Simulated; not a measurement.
## Electronic structure of LiNbO₃ in real space

```
CELL_PARAMETERS angstrom
5.28494 0.00000 0.00000
-2.64247 4.57690 0.00000
0.00000 0.00000 13.84865
ATOMIC_POSITIONS crystal
Li 0.66667 0.33333 0.08333
Li 0.33333 0.66667 0.41667
Li 0.00000 0.00000 0.75000
Li 0.00000 0.00000 0.25000
Li 0.66667 0.33333 0.58333
Li 0.33333 0.66667 0.91667
Nb 0.33333 0.66667 0.16667
Nb 0.00000 0.00000 0.50000
Nb 0.66667 0.33333 0.83333
Nb 0.00000 0.00000 0.00000
Nb 0.66667 0.33333 0.33333
Nb 0.33333 0.66667 0.66667
O 0.39245 0.00000 0.25000
O 0.05912 0.33333 0.58333
O 0.72578 0.66667 0.91667
O 0.00000 0.39245 0.25000
O 0.66667 0.72578 0.58333
O 0.33333 0.05912 0.91667
O 0.60755 0.60755 0.25000
O 0.27422 0.94088 0.58333
O 0.94088 0.27422 0.91667
O 0.27422 0.33333 0.08333
O 0.94088 0.66667 0.41667
O 0.60755 0.00000 0.75000
O 0.66667 0.94088 0.08333
O 0.33333 0.27422 0.41667
O 0.00000 0.60755 0.75000
O 0.05912 0.72578 0.08333
O 0.72578 0.05912 0.41667
O 0.39245 0.39245 0.75000
```

Space group R-3c; computed pressure about −6 GPa in this cell.

These are results of DFT, PAW plane waves, r2SCAN, not measurements.

In a PAW calculation such maps are meaningful between the atoms, not at the nuclei.

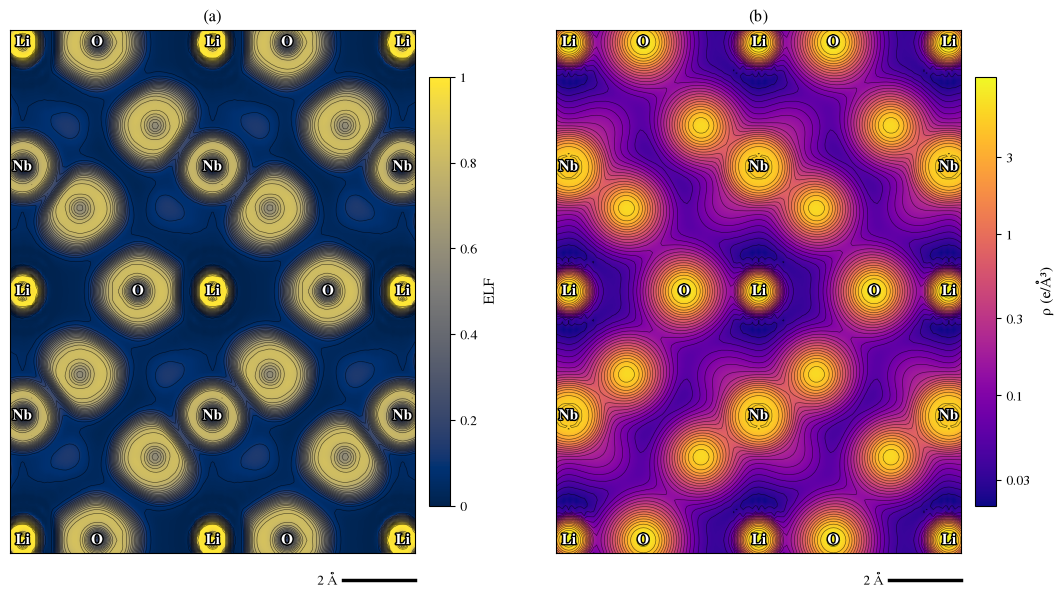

Figure 1. (a) ELF; (b) valence pseudo-density on the (010) plane of the conventional cell.

### Describe what can be read from this map.

The plane passes through Li, Nb and O nuclei. Atoms just off the plane (O, 0.3 Å away) can leave unmarked features too. Li–O (2.07 Å): the density is about 0.28 e/Å³ at the midpoint; the ELF peaks at about 0.85 in the valence shell of O, 0.6 Å from its nucleus, and falls to about 0 next to Li (a closed-shell, largely ionic contact). Between the atoms the lowest density in this plane is 0.02 e/Å³. The features right at Li and Nb lie inside the PAW spheres, where the map follows smoothed inner orbitals and isn't to be read closely.

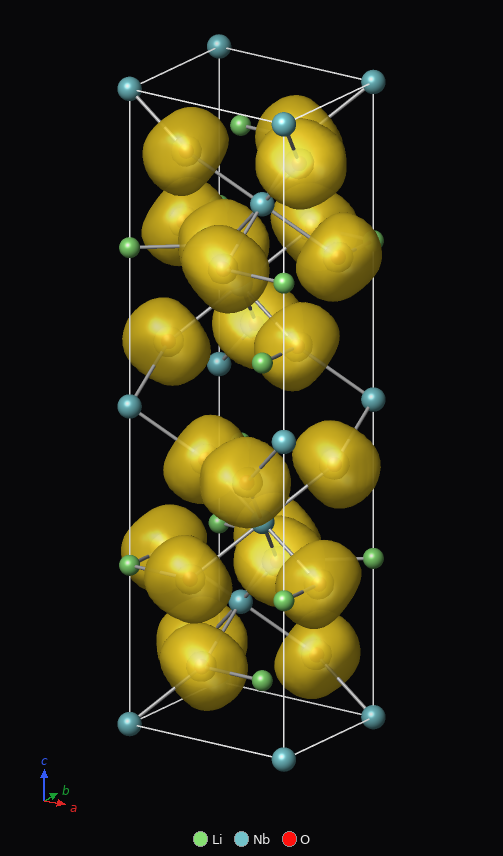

Figure 2. Isosurface of the electron localisation function at 0.65 (yellow), seen slightly off an axis. Core shells and regions of very low density are left out. Sticks mark near contacts.

### What do the ELF domains correspond to?

The surface consists of 18 regions wrapped around O (the valence shell of each), counted in one cell of 30 atoms. Regions shared between cells count once. Along the contacts the grid gives the following. Nb–O (2.00 Å): the ELF peaks at about 0.80 in the valence shell of O, 0.6 Å from its nucleus, and drops to about 0.20 between the two atoms (no shared electron pair shows on this line).

### How much charge does the calculation move between the atoms?

Electrons move from Li and Nb towards O. Bader charges: Li +0.92, Nb +2.91 and O −1.28 e.

The run behind this (10 atoms in its input) took 86 s of wall time on one thread (processor not recorded). The command was `dft run input.yaml --threads 1 --pin off --max-ram 2560MiB --backend cpu --events-out ev --progress --plain --runs-dir out`. The program was a development build.
